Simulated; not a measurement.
System: BaTiO₃, space group P4mm (No. 99).

Starting cell:
```
Ba Ti O
1.0
     3.99980    0.00000    0.00000
     0.00000    3.99980    0.00000
     0.00000    0.00000    4.01800
Ba Ti O
1 1 3
Cartesian
  0.0000 0.0000 0.0000
  1.9999 1.9999 1.9688
  0.0000 1.9999 2.0773
  1.9999 0.0000 2.0773
  1.9999 1.9999 0.0763
```

Method: plane-wave DFT, no spin polarisation; energies at scaled volumes of the given cell, shape and fractions fixed, counted from the fit's minimum, third-order Birch-Murnaghan fit. Level: revPBE with D4.

```csv
setting,value
k mesh,7×7×7
occupations,Fermi–Dirac
smearing width,0.05 eV
potentials,built-in PAW
wave cutoff,420 eV
density cutoff,1680 eV
```

Predict the energy and pressure against volume. The volume takes the values 12.08, 12.34, 12.60, 12.86, 13.11, 13.37, 13.63 Å³/atom.

A third-order Birch–Murnaghan fit gives V0 = 12.87 Å³/atom, B0 = 160 GPa and B′ = 4.5. The energy is 26.70 meV/atom at volume 12.08 Å³/atom and 20.29 meV/atom at 13.63 Å³/atom; the lowest computed point is at volume 12.86 Å³/atom (0.00 meV/atom), and no other minimum shows. The pressure falls from 11.59 GPa at volume 12.08 Å³/atom to −8.10 GPa at 13.63 Å³/atom, and changes sign near 12.87 Å³/atom.

| volume (Å³/atom) | energy (meV/atom) | pressure (GPa) |
| --- | --- | --- |
| 12.08 | 26.70 | 11.59 |
| 12.34 | 11.57 | 7.34 |
| 12.60 | 2.92 | 3.54 |
| 12.86 | 0.00 | 0.13 |
| 13.11 | 2.28 | −2.92 |
| 13.37 | 9.21 | −5.66 |
| 13.63 | 20.29 | −8.10 |

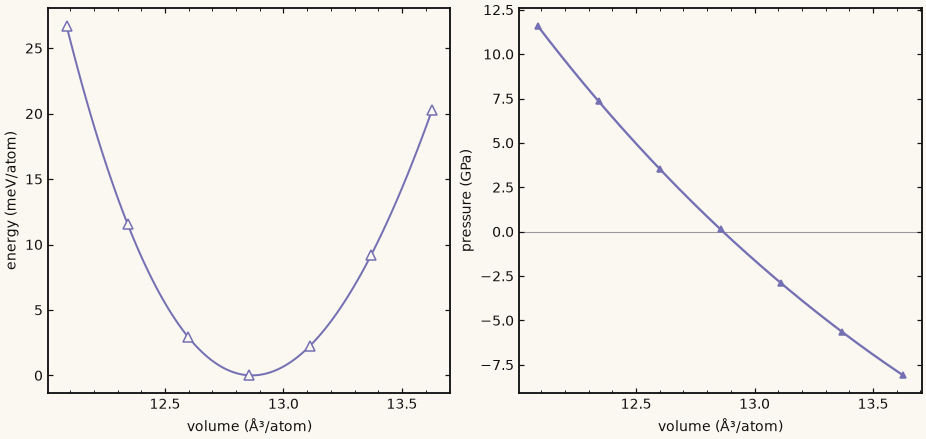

Note: the functional was run on potentials made for another functional; the atomic fractions, and in a volume scan the shape, are frozen while scaling, which makes layered, chain and framework solids too stiff.

Cost: the revPBE+D4 equation of state behind this (5 atoms in its input) took 18 s of wall time on 2 threads of Intel Xeon Platinum 8488C (Sapphire Rapids). The host was shared with other jobs. The program was a development build.
